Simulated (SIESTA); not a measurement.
**A series of single points on CrSBr**

System: CrSBr (Pmmn, 6 atoms in the cell).
Method: Kohn-Sham DFT of a periodic cell, PBE, PseudoDojo 0.4 standard, converted to PSML, spin-polarised (SIESTA 5.4.2).

The 7 runs differ only in the geometry, by an even scaling of the cell at fixed fractional positions. The structure derives from a Materials Project entry.

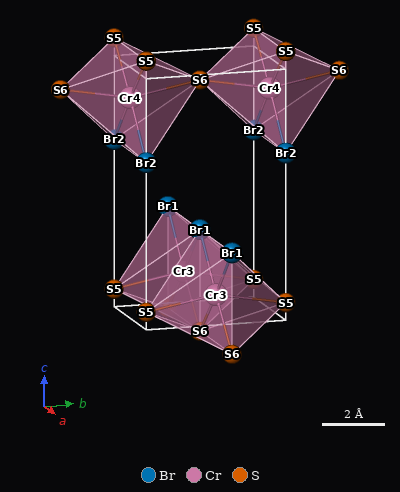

Figure 1. The structure of run 4 (polyhedral view of the cell of the calculation, seen slightly off an axis; polyhedra are completed across the faces of the cell; atoms are numbered from 1 in the order of the input). An atom can appear more than once, as a periodic image.

## Input of run 4
```
SystemName                      CrSBr
SystemLabel                     CrSBr
NumberOfSpecies                 3
NumberOfAtoms                   6
%block ChemicalSpeciesLabel
  1  35 Br
  2  24 Cr
  3  16 S
%endblock ChemicalSpeciesLabel

LatticeConstant                 1.0 Ang
%block LatticeVectors
     3.5404561400     0.0000000000     0.0000000000
     0.0000000000     4.7554718500     0.0000000000
     0.0000000000     0.0000000000     8.3940423500
%endblock LatticeVectors
AtomicCoordinatesFormat         Fractional
%block AtomicCoordinatesAndAtomicSpecies
     0.5000000000     0.5000000000     0.3340421400  1  Br
     0.0000000000     0.0000000000     0.6659578600  1  Br
     0.0000000000     0.5000000000     0.1212566000  2  Cr
     0.5000000000     0.0000000000     0.8787434000  2  Cr
     0.0000000000     0.0000000000     0.0704985700  3  S
     0.5000000000     0.5000000000     0.9295014300  3  S
%endblock AtomicCoordinatesAndAtomicSpecies

%block kgrid.MonkhorstPack
    8   0   0  0.0
    0   6   0  0.0
    0   0   3  0.0
%endblock kgrid.MonkhorstPack
XC.Functional                   GGA
XC.Authors                      PBE
PAO.BasisSize                   DZP
PAO.EnergyShift                 0.003 Ry
Mesh.Cutoff                     800 Ry
Spin                            polarized
%block DM.InitSpin
    1   0.000
    2   0.000
    3   3.000
    4   3.000
    5   0.000
    6   0.000
%endblock DM.InitSpin
OccupationFunction              FD
ElectronicTemperature           0.05 eV
MaxSCFIterations                200
SCF.MustConverge                false
SCF.Mixer.Method                Pulay
SCF.Mixer.Weight                0.1
SCF.Mixer.History               10
SCF.DM.Tolerance                5.0e-05
SCF.H.Tolerance                 1.0e-03 eV
WriteForces                     true
Charge.Mulliken                 end
Charge.Hirshfeld                end
Charge.Voronoi                  end
SaveRho                         true
SaveElectrostaticPotential      true
%block PAO.Basis
  Cr 5
  n=3 0 2
    2.885 0.000
  n=4 0 2
    8.703 0.000
  n=3 1 2
    3.267 0.000
  n=4 1 1
    8.703
  n=3 2 2
    6.381 0.000
%endblock PAO.Basis
```

Command:
```bash
siesta < CrSBr.fdf > CrSBr.out 2>&1
```

Run 2 has the same physical settings and fractional positions; its lattice vectors (Å) are:
```
   3.492606    0.000000    0.000000
   0.000000    4.691201    0.000000
   0.000000    0.000000    8.280595
```

## Results, with one run withheld

```tsv
run	volume per atom (Å³)	free energy per atom, from the lowest run given (meV)	pressure (GPa)	gap on the mesh (eV)
1	22.141	23.14	5.16	0.37
2	22.612	?	?	?
3	23.083	3.08	1.78	0.33
4	23.554	0.00	0.35	0.31
5	24.026	0.86	−0.91	0.29
6	24.497	5.24	−2.05	0.26
7	24.968	12.82	−3.07	0.24
```

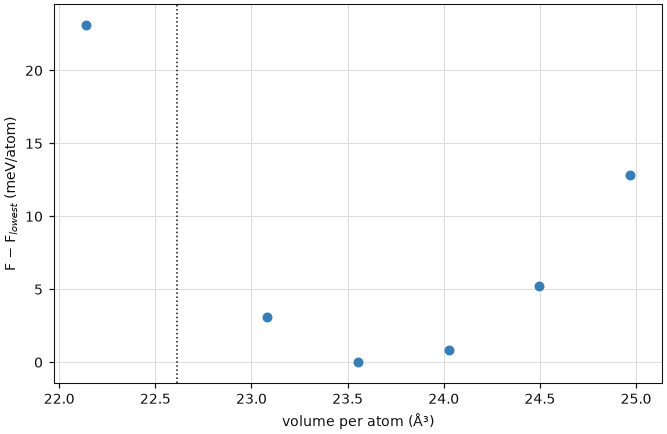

Figure 2. Free energy per atom of the runs given; the dotted line marks run 2.

What should run 2 give?

A cubic polynomial in V^(−2/3) (the Birch–Murnaghan form), fitted to the 6 runs given, misses them by at most 0.02 meV per atom. With x = V^(−2/3) − 0.12127 Å⁻², it reads F = −0.15116 + 5.8333 x + 7.4209e+05 x² + 2.1322e+06 x³ (meV per atom). At run 2 it gives 10.63 meV per atom, and the run itself gives 10.63. The slope of the fit gives a pressure −dF/dV of 3.38 GPa there, and the run prints 3.38 GPa. The fit has its minimum at 23.681 Å³ per atom, where V d²F/dV² gives 65.6 GPa. Cell shape and fractional positions are held, so this is the stiffness under even scaling; the relaxed bulk modulus wasn't computed and can be far lower in a crystal of layers, chains or molecules like this one. The gap on the mesh goes, without turning, from 0.37 eV in run 1 to 0.24 eV in run 7; run 2 has 0.35 eV. These are gaps of this functional on this mesh, which can miss the band edges; they aren't the measured gap.

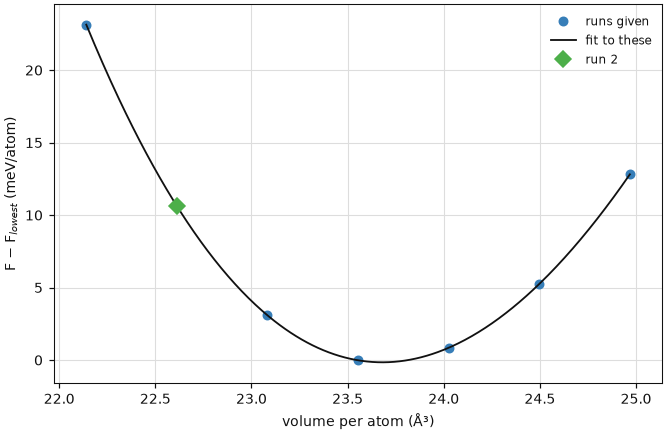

Figure 3. The fit and the withheld run.

## Some lines of the output (run 2)
```
[...]
outcell: Cell volume (Ang**3)        :    135.6736
stepf: Fermi-Dirac step function
siesta: Etot    =     -6271.238701
siesta: FreeEng =     -6271.284627
        iscf     Eharris(eV)        E_KS(eV)     FreeEng(eV)     dDmax    Ef(eV) dHmax(eV)
siesta: E_KS(eV) =            -6303.8734
siesta: E_KS - E_eggbox =     -6303.8734
siesta: Etot    =     -6303.873375
siesta: FreeEng =     -6303.874051
siesta:         Fermi =      -5.042393
siesta: Cell volume =        135.673561 Ang**3
    Orbital volume contribution        =           5.222913 eV
```

Notes: Points of doubt noted for this run: mulliken charges of long orbitals. Semilocal DFT without U tends to delocalise the d electrons of such compounds and to underestimate the gap. With a small basis of atomic orbitals these values can differ much from converged plane-wave results.

Timing: 7 timed runs behind this (PBE single point; inputs of 6 atoms) took 3.7 to 4.4 min of wall time each (median 3.9 min), on one thread of Intel Xeon Platinum 8488C (Sapphire Rapids). The hosts were shared, so the times are rough.
